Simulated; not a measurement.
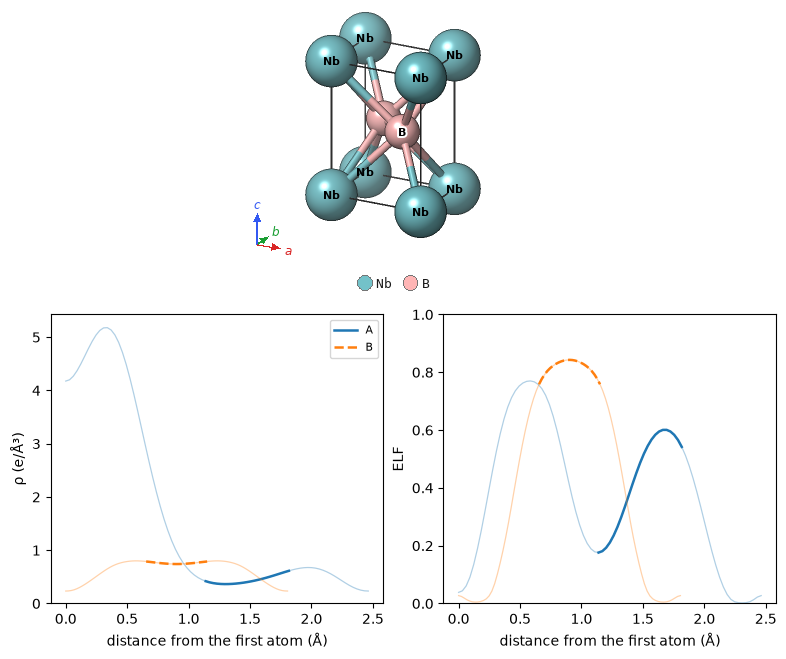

NbB₂. Valence charge density (pseudo) and electron localisation function along straight lines between neighbouring atoms. Thin, pale parts lie inside the atomic spheres. The structure is drawn too.

Space group P6/mmm.

Method: Kohn-Sham DFT of a periodic cell, RPBE, built-in PAW.

Core electrons are frozen (PAW), and the valence fields are smoothed inside the atomic spheres.

Input file:

```
crystal:
  lattice:
    - [3.1266099202, 0.0, 0.0]
    - [-1.5633049601, 2.7077236186, 0.0]
    - [0.0, 0.0, 3.349504989]
  atoms:
    - { symbol: Nb, position: [0.0, 0.0, 0.0] }
    - { symbol: B, position: [0.6666666667, 0.3333333333, 0.5] }
    - { symbol: B, position: [0.3333333333, 0.6666666667, 0.5] }
hamiltonian:
  xc: rpbe
  pseudopotentials: { kind: paw }
kpoints:
  mp_grid: { grid: [10, 10, 8] }
scf:
  occupations: { method: fermi_dirac, width: 0.05 }
output:
  forces: true
  stress: true
  eigenvalues: true
  write_density: true
  write_potential: true
  elf: true
  volumetric_format: npy
```

Command:

```sh
dft run input.yaml --threads 2 --pin off --max-ram 5120MiB --backend cpu --events-out ev --progress --plain --runs-dir out
```

Below, planes, directions and counts refer to the conventional cell (a = 3.13 Å, b = 3.13 Å, c = 3.35 Å, α = 90.00°, β = 90.00°, γ = 120.00°).

Which curve belongs to which contact (B–B and Nb–B)? The first atom named is at distance zero.

Curve A: Nb–B (2.46 Å): ρ at the midpoint is about 0.37 e/Å³; the ELF peaks at about 0.60 in the valence shell of B, 0.8 Å from its nucleus, and is about 0.20 at the midpoint. Curve B: B–B (1.81 Å): ρ at the midpoint is about 0.74 e/Å³; the ELF peaks at about 0.85 between the atoms.

Cost: the RPBE single point behind this (3 atoms in its input) needed 1.9 s on 2 threads of Arm Neoverse N1, with a peak memory of 0.31 GiB. The host was shared with other jobs. The program was a development build.
